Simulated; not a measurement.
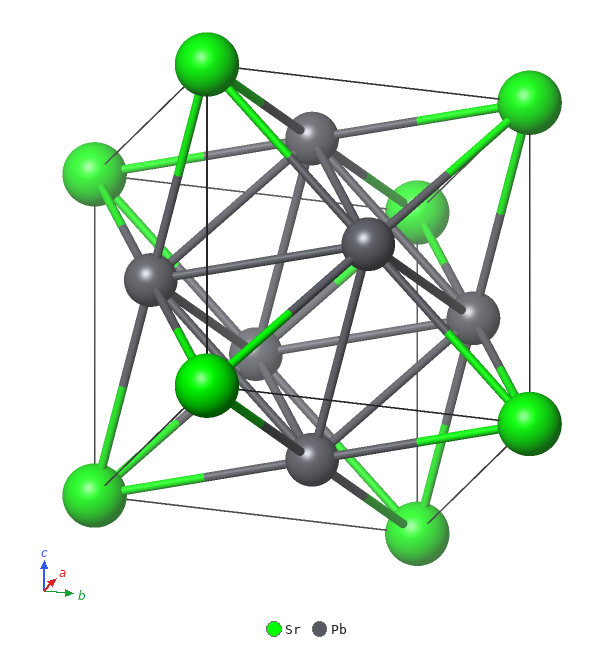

Ball-and-stick representation of a periodic structure, projected from a general direction. The conventional unit cell is outlined; an atom on or near a face, edge or corner is repeated at each equivalent position.

SrPb3, space group Pm-3m (No. 221), a = 5.01 Å, b = 5.01 Å, c = 5.01 Å, α = 90.00°, β = 90.00°, γ = 90.00°.

Method used: unnamed code, DFT PBE, scalar-relativistic, plane waves, PAW. It ran with plane waves up to 420 eV, Brillouin-zone sampling on an 8×8×8 mesh, Gaussian smearing of 0.1 eV, no spin polarisation.

> Metal or not?

No gap: in this calculation bands cross the Fermi level.

> Give the pressure and its sign.

The computed pressure is 0.9 GPa (compressed: it would expand).

It goes back to a structure listed in the Materials Project. The cell was then strained or its atoms displaced on purpose. The program was used for an electronic-structure calculation on it.

Cost: the PBE single point behind this (4 atoms in its input) needed 22 s on one thread of Arm Neoverse N1. The host was shared, so the time is rough. The program was a development build.
